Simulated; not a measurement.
## Two runs on AlGaN$_{2}$

System: AlGaN$_{2}$ (P-4m2, 32 atoms in the cell).
Method of the first run: DFT PBE, scalar-relativistic, plane waves, PAW, no spin polarisation.

The structure derives from a Materials Project entry. Text and figures count atoms from 1; the logs count them from 0 in places.

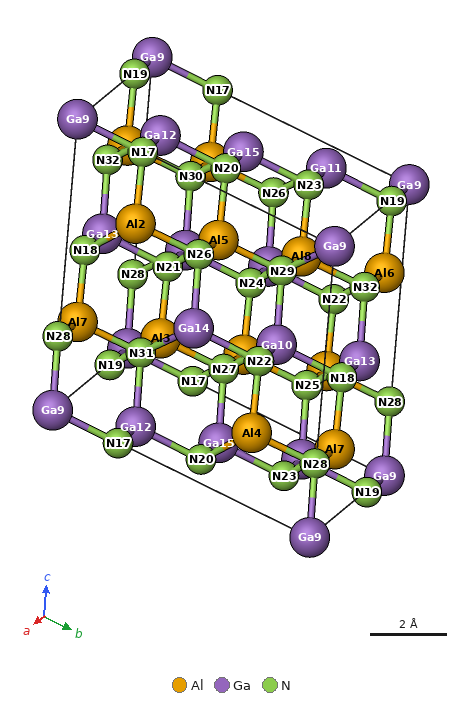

Fig. 1: The input geometry (ball-and-stick view of the cell of the calculation, seen slightly off an axis; atoms are numbered from 1 in the order of the input). Near neighbours in the crystal (not all of them lie inside the picture): Al has 4 N at 1.91 Å; Ga has 4 N at 1.97 Å; N has 2 Al at 1.91 Å and 2 Ga at 1.97 Å.

## Input file, the first run
```yaml
crystal:
  lattice:
    - [6.3365469518, 0.0, -4.4631407588]
    - [-6.3365469518, 0.0, -4.4631407588]
    - [0.0, 6.3365469518, 4.4631407588]
  atoms:
    - { symbol: Al, position: [0.25, 0.5, 0.25] }
    - { symbol: Al, position: [0.0, 0.25, 0.75] }
    - { symbol: Al, position: [0.5, 0.25, 0.25] }
    - { symbol: Al, position: [0.0, 0.75, 0.25] }
    - { symbol: Al, position: [0.75, 0.5, 0.75] }
    - { symbol: Al, position: [0.25, 0.0, 0.75] }
    - { symbol: Al, position: [0.75, 0.0, 0.25] }
    - { symbol: Al, position: [0.5, 0.75, 0.75] }
    - { symbol: Ga, position: [0.0, 0.0, 0.0] }
    - { symbol: Ga, position: [0.75, 0.75, 0.5] }
    - { symbol: Ga, position: [0.25, 0.75, 0.0] }
    - { symbol: Ga, position: [0.75, 0.25, 0.0] }
    - { symbol: Ga, position: [0.5, 0.0, 0.5] }
    - { symbol: Ga, position: [0.0, 0.5, 0.5] }
    - { symbol: Ga, position: [0.5, 0.5, 0.0] }
    - { symbol: Ga, position: [0.25, 0.25, 0.5] }
    - { symbol: "N", position: [0.0058625419, 0.2558625419, 0.0] }
    - { symbol: "N", position: [0.7558625419, 0.0058625419, 0.5] }
    - { symbol: "N", position: [0.2558625419, 0.0058625419, 0.0] }
    - { symbol: "N", position: [0.7558625419, 0.5058625419, 0.0] }
    - { symbol: "N", position: [0.5058625419, 0.2558625419, 0.5] }
    - { symbol: "N", position: [0.0058625419, 0.7558625419, 0.5] }
    - { symbol: "N", position: [0.5058625419, 0.7558625419, 0.0] }
    - { symbol: "N", position: [0.2558625419, 0.5058625419, 0.5] }
    - { symbol: "N", position: [0.2441374581, 0.7441374581, 0.25] }
    - { symbol: "N", position: [0.9941374581, 0.4941374581, 0.75] }
    - { symbol: "N", position: [0.4941374581, 0.4941374581, 0.25] }
    - { symbol: "N", position: [0.9941374581, 0.9941374581, 0.25] }
    - { symbol: "N", position: [0.7441374581, 0.7441374581, 0.75] }
    - { symbol: "N", position: [0.2441374581, 0.2441374581, 0.75] }
    - { symbol: "N", position: [0.7441374581, 0.2441374581, 0.25] }
    - { symbol: "N", position: [0.4941374581, 0.9941374581, 0.75] }
basis:
  ecutwfc: 420
  xc_grid: 2
kpoints:
  mp_grid: { grid: [2, 2, 2], shift: [0.5, 0.5, 0.5] }
hamiltonian:
  xc: pbe
scf:
  occupations: { method: gaussian, width: 0.01 }
output:
  forces: true
  stress: true
  eigenvalues: true
  write_density: true
  write_potential: true
  elf: true
  volumetric_format: npy
```

Launched with:
```bash
dft run input.yaml --threads 4 --pin off --max-ram 6144MiB --backend cpu --events-out ev --progress --plain --runs-dir out
```

Hardware: 4 threads of Intel Xeon (Granite Rapids), 64 GiB of memory available, shared host.

## Output, shortened to warnings, some set-up lines, iterations and results (the first run)
```
Basis set: ecut = 420 eV, 6979 PW (Γ), exchange–correlation on 108×108×108 points (8 copies of the dense FFT grid, shifted against one another)
Symmetry: 64 space group operations
k-points: 3 of 8 (time reversal used)
Initial density: superposition of atomic densities (neutral atoms: chi_scale 0, normalization atom), corrected by the library's trained network
[...]
SCF iter   1: F=—  HF=-40736.896338 eV  |F-HF|=—  |Δ(HF+E_count)|=         —  Δρ=9.64e-4  dr2=2.81e-3  ethr=1.77e-3  ⟨swp⟩=6.3  Hψ=1655  notcnv=0  defer=23
SCF iter   2: F=—  HF=-40736.897664 eV  |F-HF|=—  |Δ(HF+E_count)|=   1.33e-3  Δρ=5.38e-4  dr2=7.62e-4  ethr=1.35e-6  ⟨swp⟩=2.0  Hψ=795  notcnv=0  defer=75
SCF iter   3: F=—  HF=-40736.898303 eV  |F-HF|=—  |Δ(HF+E_count)|=   6.40e-4  Δρ=1.60e-4  dr2=6.47e-5  ethr=3.66e-7  ⟨swp⟩=2.0  Hψ=627  notcnv=0  defer=75
SCF iter   4: F=—  HF=-40736.898083 eV  |F-HF|=—  |Δ(HF+E_count)|=   2.21e-4  Δρ=5.72e-5  dr2=8.11e-6  ethr=3.11e-8  ⟨swp⟩=2.0  Hψ=634  notcnv=0  defer=75
SCF iter   5: F=—  HF=-40736.898088 eV  |F-HF|=—  |Δ(HF+E_count)|=   5.64e-6  Δρ=3.54e-5  dr2=3.50e-6  ethr=3.90e-9  ⟨swp⟩=2.0  Hψ=636  notcnv=0  defer=75
SCF iter   6: F=—  HF=-40736.898087 eV  |F-HF|=—  |Δ(HF+E_count)|=   1.10e-6  Δρ=7.17e-6  dr2=1.25e-7  ethr=1.68e-9  ⟨swp⟩=2.0  Hψ=630  notcnv=0  defer=75
SCF iter   7: F=-40736.898087 eV  HF=-40736.898087 eV  |F-HF|=1.04e-8  |Δ(HF+E_count)|=   1.09e-7  Δρ=2.81e-6  dr2=2.00e-8  ethr=4.81e-11  ⟨swp⟩=15.7  Hψ=2710  notcnv=0
SCF 1 converged in 7 iterations: F = -40736.898087 eV  dr2 = 2.00e-8
SCF converged after 7 iterations
Free energy (F): -40736.898087 eV
Harris-Foulkes:  -40736.898087 eV  (|F-HF|=1.04e-8)
Internal energy: -40736.898087 eV  (E = F + TS)
E sigma→0 (E₀):  -40736.898087 eV
Fermi energy:    9.790795 eV
--- Per-component energies (eV) ---
  E_band       = -48.106744
  E_kinetic    = 3235.591992
  E_local      = -19890.962932  (includes V_loc(G=0)·N_el)
  E_nonlocal   = 4236.453627
  E_hartree    = 8992.523154
  E_xc         = -1839.625026
  E_vxc        = -1929.659356  (∫ρ·V_xc dr)
  E_paw        = -21722.921642  (= ΣΔE_a)
  E_vpaw       = -3684.586506  (= ΣTr[D̂ρ^β])
  E_aug_tail   = 0.001229  (compensation charges beyond the density's cutoff)
  E_ewald      = -13747.958489
  E_smearing   = -0.000000  (= −TS)
  E_closure    = -0.000000  (closes the sum)
  Σ components = -40736.898087   (vs F -40736.898087, Δ=0.00e0)
--- Forces (eV/Å), atoms counted from 1 ---
  atom   1  Al    -0.00000000     0.00000000     0.00000000
  atom   2  Al    -0.00000000     0.00000000     0.00000000
  atom   3  Al    -0.00000000     0.00000000     0.00000000
  atom   4  Al    -0.00000000    -0.00000000    -0.00000000
  atom   5  Al    -0.00000000    -0.00000000    -0.00000000
  atom   6  Al    -0.00000000     0.00000000     0.00000000
  atom   7  Al    -0.00000000    -0.00000000    -0.00000000
  atom   8  Al    -0.00000000    -0.00000000    -0.00000000
  atom   9  Ga     0.00000000    -0.00000000    -0.00000000
  atom  10  Ga     0.00000000    -0.00000000     0.00000000
  atom  11  Ga     0.00000000    -0.00000000     0.00000000
  atom  12  Ga     0.00000000    -0.00000000     0.00000000
  atom  13  Ga     0.00000000    -0.00000000     0.00000000
  atom  14  Ga     0.00000000     0.00000000     0.00000000
  atom  15  Ga     0.00000000    -0.00000000    -0.00000000
  atom  16  Ga     0.00000000    -0.00000000    -0.00000000
  atom  17  N     -0.00000000    -0.00000000     0.00439404
  atom  18  N     -0.00000000    -0.00000000     0.00439404
  atom  19  N     -0.00000000     0.00000000     0.00439404
  atom  20  N     -0.00000000    -0.00000000     0.00439404
  atom  21  N     -0.00000000     0.00000000     0.00439404
  atom  22  N     -0.00000000    -0.00000000     0.00439404
  atom  23  N     -0.00000000    -0.00000000     0.00439404
  atom  24  N     -0.00000000     0.00000000     0.00439404
  atom  25  N     -0.00000000     0.00000000    -0.00439404
  atom  26  N     -0.00000000     0.00000000    -0.00439404
  atom  27  N     -0.00000000     0.00000000    -0.00439404
  atom  28  N     -0.00000000     0.00000000    -0.00439404
  atom  29  N     -0.00000000     0.00000000    -0.00439404
  atom  30  N     -0.00000000     0.00000000    -0.00439404
[...]
```

The input of the second run differs as follows (lines with − go, lines with + come):
```diff
-  mp_grid: { grid: [2, 2, 2], shift: [0.5, 0.5, 0.5] }
+  mp_grid: { grid: [2, 2, 2], shift: [0.0, 0.0, 0.0] }
-  write_density: true
-  write_potential: true
-  elf: true
-  volumetric_format: npy
```

How does the second run compare with the first run?

The free energy of the second run is 1.3 meV per atom higher, which measures how much it depends on this numerical setting. The gap on the mesh goes from 4.16 to 2.64 eV. The number of SCF iterations is the same. The irreducible k-points go from 3 to 4.

## Output, shortened to warnings, some set-up lines, iterations and results (the second run)
```
Basis set: ecut = 420 eV, 6979 PW (Γ), exchange–correlation on 108×108×108 points (8 copies of the dense FFT grid, shifted against one another)
Symmetry: 64 space group operations
k-points: 4 of 8
Initial density: superposition of atomic densities (neutral atoms: chi_scale 0, normalization atom), corrected by the library's trained network
[...]
SCF iter   1: F=—  HF=-40736.855784 eV  |F-HF|=—  |Δ(HF+E_count)|=         —  Δρ=9.86e-4  dr2=2.56e-3  ethr=1.77e-3  ⟨swp⟩=6.2  Hψ=2156  notcnv=0  defer=26
SCF iter   2: F=—  HF=-40736.856837 eV  |F-HF|=—  |Δ(HF+E_count)|=   1.05e-3  Δρ=5.67e-4  dr2=7.67e-4  ethr=1.23e-6  ⟨swp⟩=2.0  Hψ=1072  notcnv=0  defer=89
SCF iter   3: F=—  HF=-40736.857492 eV  |F-HF|=—  |Δ(HF+E_count)|=   6.55e-4  Δρ=2.04e-4  dr2=1.09e-4  ethr=3.69e-7  ⟨swp⟩=2.0  Hψ=883  notcnv=0  defer=25
SCF iter   4: F=—  HF=-40736.857475 eV  |F-HF|=—  |Δ(HF+E_count)|=   1.67e-5  Δρ=6.96e-5  dr2=1.10e-5  ethr=5.23e-8  ⟨swp⟩=2.0  Hψ=855  notcnv=0  defer=25
SCF iter   5: F=—  HF=-40736.857271 eV  |F-HF|=—  |Δ(HF+E_count)|=   2.04e-4  Δρ=3.78e-5  dr2=4.01e-6  ethr=5.27e-9  ⟨swp⟩=2.0  Hψ=859  notcnv=0  defer=25
SCF iter   6: F=—  HF=-40736.857270 eV  |F-HF|=—  |Δ(HF+E_count)|=   1.21e-6  Δρ=9.23e-6  dr2=2.29e-7  ethr=1.93e-9  ⟨swp⟩=2.0  Hψ=850  notcnv=0  defer=25
SCF iter   7: F=-40736.857270 eV  HF=-40736.857270 eV  |F-HF|=1.03e-8  |Δ(HF+E_count)|=   3.90e-8  Δρ=3.39e-6  dr2=2.83e-8  ethr=4.81e-11  ⟨swp⟩=8.2  Hψ=1741  notcnv=0
SCF 1 converged in 7 iterations: F = -40736.857270 eV  dr2 = 2.83e-8
SCF converged after 7 iterations
Free energy (F): -40736.857270 eV
Harris-Foulkes:  -40736.857270 eV  (|F-HF|=1.03e-8)
Internal energy: -40736.857270 eV  (E = F + TS)
E sigma→0 (E₀):  -40736.857270 eV
Fermi energy:    9.403358 eV
--- Per-component energies (eV) ---
  E_band       = -47.955340
  E_kinetic    = 3235.754308
  E_local      = -19891.110293  (includes V_loc(G=0)·N_el)
  E_nonlocal   = 4236.375688
  E_hartree    = 8992.698126
  E_xc         = -1839.541710
  E_vxc        = -1929.560517  (∫ρ·V_xc dr)
  E_paw        = -21723.076130  (= ΣΔE_a)
  E_vpaw       = -3684.822586  (= ΣTr[D̂ρ^β])
  E_aug_tail   = 0.001230  (compensation charges beyond the density's cutoff)
  E_ewald      = -13747.958489
  E_smearing   = -0.000000  (= −TS)
  E_closure    = -0.000000  (closes the sum)
  Σ components = -40736.857270   (vs F -40736.857270, Δ=0.00e0)
--- Forces (eV/Å), atoms counted from 1 ---
  atom   1  Al     0.00000000    -0.00000000    -0.00000000
  atom   2  Al     0.00000000    -0.00000000    -0.00000000
  atom   3  Al    -0.00000000    -0.00000000     0.00000000
  atom   4  Al     0.00000000     0.00000000    -0.00000000
  atom   5  Al     0.00000000    -0.00000000     0.00000000
  atom   6  Al     0.00000000    -0.00000000    -0.00000000
  atom   7  Al     0.00000000    -0.00000000     0.00000000
  atom   8  Al     0.00000000    -0.00000000    -0.00000000
  atom   9  Ga     0.00000000     0.00000000    -0.00000000
  atom  10  Ga     0.00000000    -0.00000000     0.00000000
  atom  11  Ga     0.00000000     0.00000000     0.00000000
  atom  12  Ga     0.00000000    -0.00000000    -0.00000000
  atom  13  Ga     0.00000000    -0.00000000    -0.00000000
  atom  14  Ga     0.00000000     0.00000000    -0.00000000
  atom  15  Ga     0.00000000    -0.00000000     0.00000000
  atom  16  Ga     0.00000000     0.00000000    -0.00000000
  atom  17  N     -0.00000000    -0.00000000    -0.00446265
  atom  18  N     -0.00000000     0.00000000    -0.00446265
  atom  19  N     -0.00000000    -0.00000000    -0.00446265
  atom  20  N     -0.00000000    -0.00000000    -0.00446265
  atom  21  N     -0.00000000    -0.00000000    -0.00446265
  atom  22  N     -0.00000000    -0.00000000    -0.00446265
  atom  23  N     -0.00000000    -0.00000000    -0.00446265
  atom  24  N     -0.00000000    -0.00000000    -0.00446265
  atom  25  N     -0.00000000    -0.00000000     0.00446265
  atom  26  N     -0.00000000     0.00000000     0.00446265
  atom  27  N     -0.00000000     0.00000000     0.00446265
  atom  28  N     -0.00000000     0.00000000     0.00446265
  atom  29  N     -0.00000000     0.00000000     0.00446265
  atom  30  N      0.00000000    -0.00000000     0.00446265
[...]
```

## The two runs side by side

```csv
quantity,the first run,the second run
outcome,converged,converged
free energy per atom (eV),−1273.0281,−1273.0268
gap on the mesh (eV),4.16,2.64
pressure (GPa),0.03,−0.05
largest force (eV/Å),0.004,0.004
SCF iterations,7,7
irreducible k-points,3,4
plane waves at Γ,6979,6979
```
